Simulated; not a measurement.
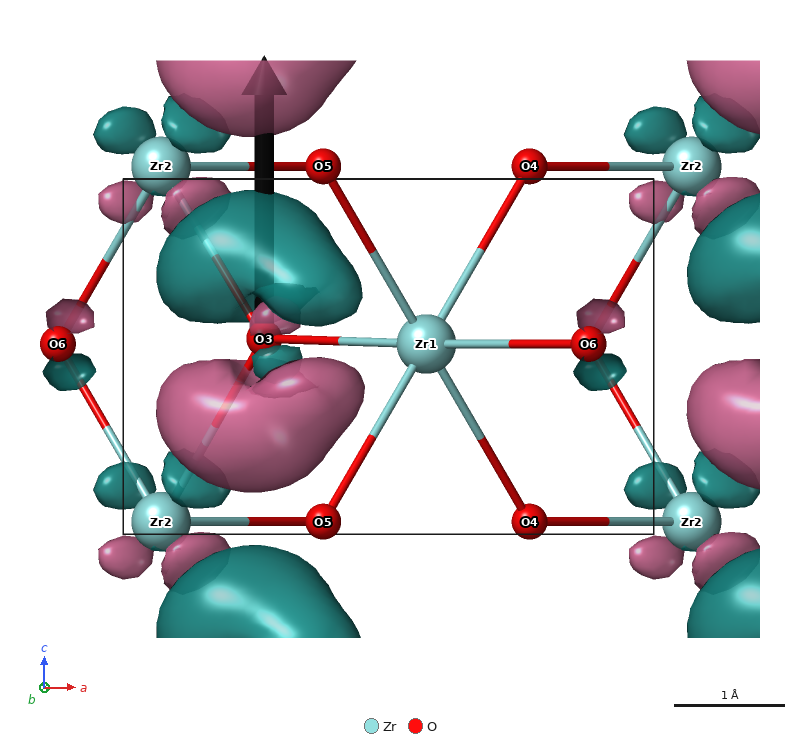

Figure 1: ZrO2. O3 was moved by 0.05 Å along [0 0 1] in the axes of the cell drawn (arrow, not to scale). Change of the density less the rigid motion of the neutral atom's own density: teal surfaces at +0.006 and pink ones at −0.006 e/Å³, in the cell of the calculation (origin moved) seen along the b axis.

Space group P4_2/mnm; the calculation finds a residual pressure of about 3 GPa at this fixed cell. This isn't the usual form at ambient conditions. The cell comes from a database of computed structures, not from a measurement.

Computed with DFT PBE, scalar-relativistic, plane waves, PAW.

In a PAW calculation such maps are meaningful between the atoms, not at the nuclei.

```yaml
crystal:
  lattice:
    - [4.86771, 0.00000, 0.00000]
    - [0.00000, 4.86771, 0.00000]
    - [0.00000, 0.00000, 3.25880]
  atoms:
    - { symbol: Zr, position: [0.00000, 0.00000, 0.00000] }
    - { symbol: Zr, position: [0.50000, 0.50000, 0.50000] }
    - { symbol: O, position: [0.69440, 0.30560, 0.01534] }
    - { symbol: O, position: [0.19440, 0.19440, 0.50000] }
    - { symbol: O, position: [0.80560, 0.80560, 0.50000] }
    - { symbol: O, position: [0.30560, 0.69440, 0.00000] }
```

Question: Describe the electronic response.

Answer: About 0.05 e is rearranged in the cell. Outside the cores the largest gain, 0.03 e/Å³, lies 0.7 Å from an oxygen nucleus and 1.4 Å from a zirconium one, and the largest loss, 0.03 e/Å³, lies 0.8 Å from an oxygen nucleus and 1.4 Å from a zirconium one.

Question: How much does the computed force on the atom change?

Answer: The force on it changes by 0.44 eV/Å along the move, against it: a stiffness of about 8.8 eV/Å² for this sublattice shift.

Run times: 53 s (moved atom) and 40 s (base cell), on 2 threads of Arm Neoverse N1 (shared host).
